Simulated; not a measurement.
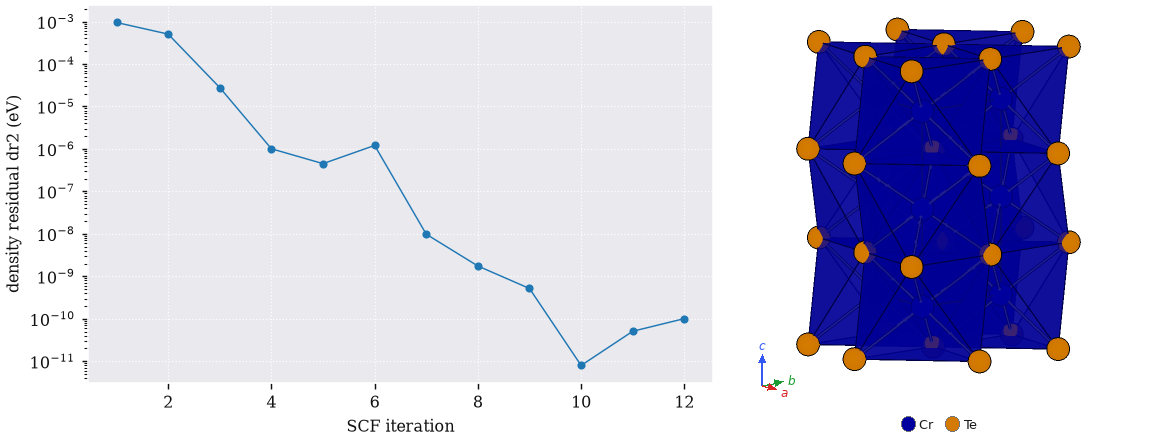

Beside the plot: the structure in its conventional cell.

The plot shows the SCF iterations of a calculation: density residual dr2. The run starts from the density of an earlier run.

System: CrTe (P6_3/mmc, 4 atoms in the cell).
Method: DFT PBE, spin-orbit coupling, plane waves, PAW; cutoff 420 eV, 10×10×6 k-mesh, Gaussian smearing of 0.05 eV, spin-polarised.

How did this run end?

Answer. Converged, in 12 iterations. The residual falls unevenly and jumps up by a factor of two or more twice on the way down.

Run time: a run of the PBE single point with spin-orbit coupling behind this needed 3.2 min (wall time) on 4 threads of Arm Neoverse V2. Shared host; development build.
